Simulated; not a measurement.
Single-point calculation, with input and output: K

System: K (P6₃/mmc, 2 atoms in the cell).
Method: DFT PBE+D3(BJ), scalar-relativistic, plane waves, PAW, no spin polarisation.

The structure derives from a Materials Project entry.

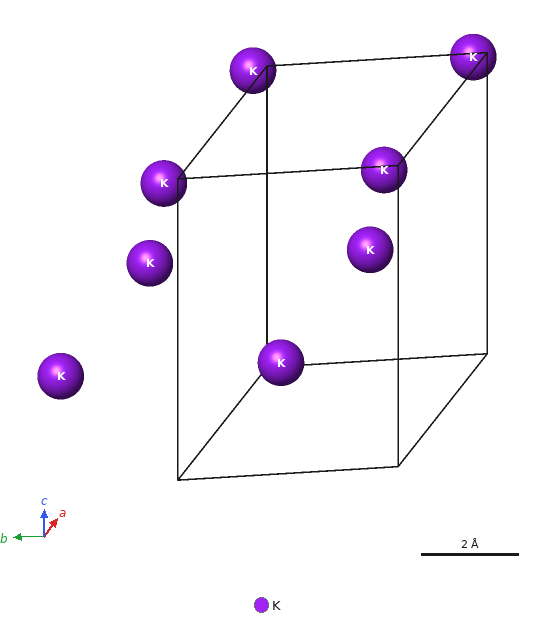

Fig. 1: The structure as given in the input (ball-and-stick view of the cell of the calculation, repeated 2 × 2 × 1, seen at an oblique angle).

Summary

```tsv
quantity	value
outcome	converged
space group (tolerance 0.01 Å)	P6₃/mmc (194)
electrons treated	18
free energy	−3075.8068 eV
Fermi energy	1.995 eV
gap on the k-point mesh	none (metallic)
pressure	−0.01 GPa
largest force (length of the vector)	under 0.001 eV/Å
hardware	1 thread of Intel Xeon @ 2.90GHz (Ice Lake), 128 GiB of memory available, shared host
wall time	30 s
peak memory	0.58 GiB
```

The input
```yaml
crystal:
  lattice:
    - [4.6067513457, 0.0, 0.0]
    - [-2.3033756728, 3.9895636943, 0.0]
    - [0.0, 0.0, 7.5342722668]
  atoms:
    - { symbol: K, position: [0.3333333333, 0.6666666667, 0.25] }
    - { symbol: K, position: [0.6666666667, 0.3333333333, 0.75] }
basis:
  ecutwfc: 420
kpoints:
  mp_grid: { grid: [12, 12, 6] }
  band_path:
    path:
      - [[0.0, 0.0, 0.0], [0.5, 0.0, 0.0], [0.33333333, 0.33333333, 0.0], [0.0, 0.0, 0.0], [0.0, 0.0, 0.5], [0.5, 0.0, 0.5], [0.33333333, 0.33333333, 0.5], [0.0, 0.0, 0.5]]
      - [[0.5, 0.0, 0.5], [0.5, 0.0, 0.0]]
      - [[0.33333333, 0.33333333, 0.5], [0.33333333, 0.33333333, 0.0]]
    npoints: 14
hamiltonian:
  xc: pbe
  dispersion: d3bj
scf:
  occupations: { method: gaussian, width: 0.1 }
  n_extra_bands: 6
output:
  forces: true
  stress: true
  eigenvalues: true
  populations: true
  dos: { projected: true, de: 0.02, nscf_kmesh: { grid: [18, 18, 9] } }
  bader: true
  write_density: true
  write_potential: true
  elf: true
  volumetric_format: npy
```

Launched with:
```bash
dft run input.yaml --threads 1 --pin off --max-ram 2560MiB --backend cpu --events-out ev --progress --plain --runs-dir out
```

What the program printed
```
scf.n_extra_bands = 6 over 9 filled bands (N_el = 18.0): the run solves 15 bands
Engine: dft, x86_64-unknown-linux-gnu
Pseudopotentials: kind: paw
Pseudopotential: K, paw, valence charge 9, recommended cutoff 420 eV (normal), K.paw
Functional definition: PBE
  parameter kappa = 0.804
  parameter beta = 0.06672455060314922
  exchange = pbe_x(kappa = kappa, mu = beta*pi^2/3)
  correlation = pbe_c(beta = beta)
Crystal: 2 atoms, lattice volume = 138.472 Å³
Basis set: ecut = 420 eV, 2743 PW (Γ), exchange–correlation on 64×64×108 points (8 copies of the dense FFT grid, shifted against one another)
Bands: 15, of which v1, the nominal top of the filled ones, is band 9 counted from 1 (8 counted from 0)
Symmetry: 24 space group operations
Space group: P63/mmc (ITA 194), of the structure as read, at distance tolerance 5.2e-5 Å
k-points: 76 of 864
Non-local potential: K, projectors of the file, l = 0: 3, l = 1: 2, l = 2: 2
PAW form: soft (Blöchl's): semilocal exchange-correlation on the pseudo side does not see the compensation charge
PAW one-centre angular grid: K, 110 points (default); XC on 64 Gauss nodes
Initial density: superposition of atomic densities (neutral atoms: chi_scale 0, normalization atom), corrected by the library's trained network
Initial wavefunctions: pseudopotential atomic-orbital guess
Functional: x = pbe(κ = 0.804, μ = 0.2195149727645171), c = pbe(β = 0.06672455060314922)
SCF iter   1: F=—  HF=-3075.807895 eV  |F-HF|=—  |Δ(HF+E_count)|=         —  Δρ=3.21e-4  dr2=2.11e-4  ethr=1.77e-3  ⟨swp⟩=7.1  Hψ=7500  notcnv=0  defer=5
preconditioner: auto → Kerker (q_TF=auto, 1.942 Å⁻¹)  [metal: Δε(μ)=0.026 eV  Ē_g=3.257 eV  σ=0.100 eV  W_gap=0.15  n_scr=22 (ndim 8)  ℏωp=4.5 eV  f_vac=0.000  D(μ)=1.48/eV (n_scr^D=2)]
SCF iter   2: F=—  HF=-3075.806766 eV  |F-HF|=—  |Δ(HF+E_count)|=   1.13e-3  Δρ=2.73e-4  dr2=1.89e-4  ethr=1.17e-6  ⟨swp⟩=2.1  Hψ=2421  notcnv=0  defer=5
SCF iter   3: F=—  HF=-3075.806801 eV  |F-HF|=—  |Δ(HF+E_count)|=   3.41e-5  Δρ=1.28e-4  dr2=5.59e-5  ethr=1.05e-6  ⟨swp⟩=2.8  Hψ=1732  notcnv=0  defer=5
SCF iter   4: F=—  HF=-3075.806823 eV  |F-HF|=—  |Δ(HF+E_count)|=   2.26e-5  Δρ=1.22e-4  dr2=1.98e-5  ethr=3.11e-7  ⟨swp⟩=2.0  Hψ=1589  notcnv=0  defer=5
SCF iter   5: F=—  HF=-3075.806821 eV  |F-HF|=—  |Δ(HF+E_count)|=   1.86e-6  Δρ=5.43e-5  dr2=4.50e-6  ethr=1.10e-7  ⟨swp⟩=1.2  Hψ=1125  notcnv=0  defer=5
SCF iter   6: F=—  HF=-3075.806820 eV  |F-HF|=—  |Δ(HF+E_count)|=   1.78e-6  Δρ=7.54e-6  dr2=1.44e-7  ethr=2.50e-8  ⟨swp⟩=2.1  Hψ=1673  notcnv=0  defer=5
SCF iter   7: F=-3075.806820 eV  HF=-3075.806820 eV  |F-HF|=3.13e-9  |Δ(HF+E_count)|=   3.66e-8  Δρ=1.84e-6  dr2=6.16e-9  ethr=5.56e-10  ⟨swp⟩=10.5  Hψ=7247  notcnv=0
SCF 1 converged in 7 iterations: F = -3075.806820 eV  dr2 = 6.16e-9
  greatest PAW one-centre occupation: 0.988 electrons in one spin orbital (limit 2), on the K atom at site 1 (counted from 0), in its partial waves of l = 0
```

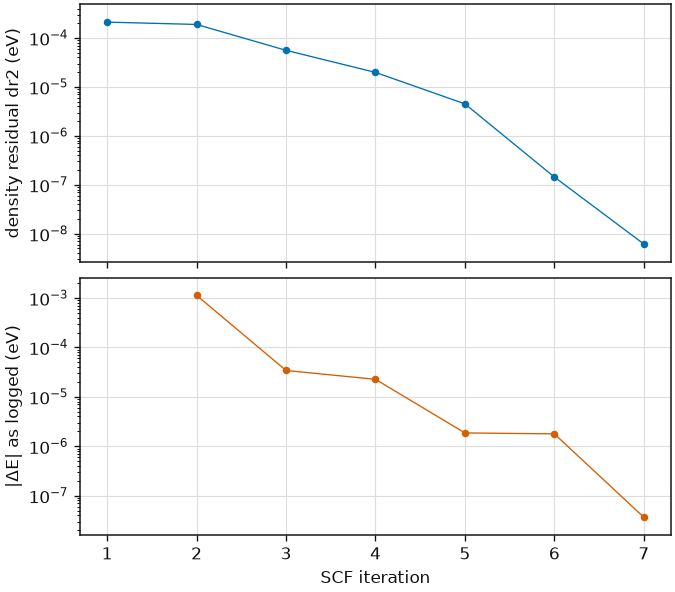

Fig. 2: Convergence of the self-consistent field: density residual dr2 and size of the energy change against the SCF iteration. The residual falls at every step.

```
NSCF: frozen V_eff on 129 k-points
NSCF: frozen V_eff on 185 k-points
SCF converged after 7 iterations
Free energy (F): -3075.806820 eV
Harris-Foulkes:  -3075.806820 eV  (|F-HF|=3.13e-9)
Internal energy: -3075.799399 eV  (E = F + TS)
E sigma→0 (E₀):  -3075.803109 eV
Entropy (-TS):   -0.007421 eV (-3.710 meV/atom)
Fermi energy:    1.994894 eV
--- Per-component energies (eV) ---
  E_band       = -280.601107
  E_kinetic    = 504.742296
  E_local      = -1481.741633  (includes V_loc(G=0)·N_el)
  E_nonlocal   = 25.959241
  E_hartree    = 527.317222
  E_xc         = -267.722596
  E_vxc        = -326.354604  (∫ρ·V_xc dr)
  E_paw        = -1563.732386  (= ΣΔE_a)
  E_vpaw       = -57.840918  (= ΣTr[D̂ρ^β])
  E_aug_tail   = -0.000006  (compensation charges beyond the density's cutoff)
  E_ewald      = -820.380924
  E_disp       = -0.240613  (pairwise vdW)
  E_smearing   = -0.007421  (= −TS)
  E_closure    = -0.000000  (closes the sum)
  Σ components = -3075.806820   (vs F -3075.806820, Δ=0.00e0)
--- Forces (eV/Å), atoms counted from 1 ---
  atom   1  K      0.00000000     0.00000000     0.00000000
  atom   2  K     -0.00000000    -0.00000000    -0.00000000
  max |Σ_I F_I| component: 1.16e-18 eV/Å
--- Stress (GPa, compression-positive) ---
       -0.006483      -0.000000      -0.000000
       -0.000000      -0.006483      -0.000000
       -0.000000      -0.000000      -0.012574
  P = ⅓ Tr σ = -0.0085 GPa (-0.085 kbar)
--- Band table (eV; the first three rows and the last of 76) ---
  k-point 0: bands = ["-30.0741", "-30.0691", "-13.6028", "-13.5321", "-13.5321", "-13.5209", "-13.5209", "-13.5205", "-0.2287", "2.3326", "2.5838", "6.1467", "6.1467", "6.2180", "6.5549"]
  k-point 1: bands = ["-30.0738", "-30.0695", "-13.5974", "-13.5314", "-13.5314", "-13.5262", "-13.5217", "-13.5217", "-0.1431", "1.7127", "3.2477", "6.0220", "6.1296", "6.1296", "6.4753"]
  k-point 2: bands = ["-30.0729", "-30.0704", "-13.5825", "-13.5414", "-13.5293", "-13.5293", "-13.5237", "-13.5237", "0.1098", "1.0616", "4.0324", "5.4995", "6.1249", "6.1249", "6.3171"]
  k-point 75: bands = ["-30.0679", "-30.0679", "-13.5864", "-13.5864", "-13.5703", "-13.5703", "-13.5361", "-13.5361", "3.2248", "3.2248", "3.3763", "3.3763", "3.7028", "3.7028", "6.4925"]
--- Löwdin populations: 2 sites ---
  site symbol       q [e]
     0      K      8.9713
     1      K      8.9713
  spilling = 0.003193 (of n_electrons = 18.000000)
--- Bader charges: 2 sites ---
  site symbol  charge [e]  shift [e] shared [e]
     0      K      0.0318     0.0000     0.0000
     1      K      0.0318     0.0000     0.0000
  maxima off the nuclei: 2, with 0.0637 electrons
  on the straight line to a nucleus their density falls by 1.0e-4 of itself; PAW files or a low cutoff
  can make one that falls by little (a run on other files and one at a higher cutoff tell): if they did, read the shared
  charge, to which what the maxima have on the atom's side is counted
  estimated error of the sums over rays = 8.9e-5 e
```

File bader_charges.tsv
```
# site	symbol	x_ang	y_ang	z_ang	partial_charge_e	electrons	volume_ang3	relative_density_drop	shared_charge_e	partial_wave_shift_e
# quadrature_error_electrons = 8.9e-5
0	K	0.0000	2.6597	1.8836	0.03184	18.96816	67.43	-	0.00000	0.00000
1	K	2.3034	1.3299	5.6507	0.03184	18.96816	67.43	-	0.00000	0.00000
-	-	0.0001	2.6597	5.6507	-0.03184	0.03184	1.81	1.00e-4	-	-
-	-	-2.3034	1.3299	1.8836	-0.03184	0.03184	1.81	1.00e-4	-	-
```

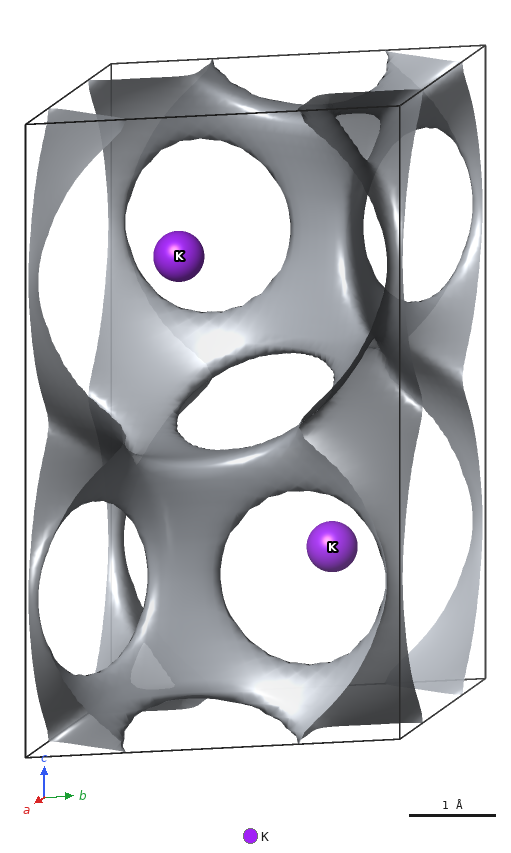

Fig. 3: Isosurface of the ELF at 0.4 (grey), seen slightly off an axis. Core shells and regions of very low density are left out. Sticks mark near contacts. The outline is the cell set on symmetry axes. Values along some short contacts: In a PAW calculation such maps are meaningful between the atoms, not at the nuclei.
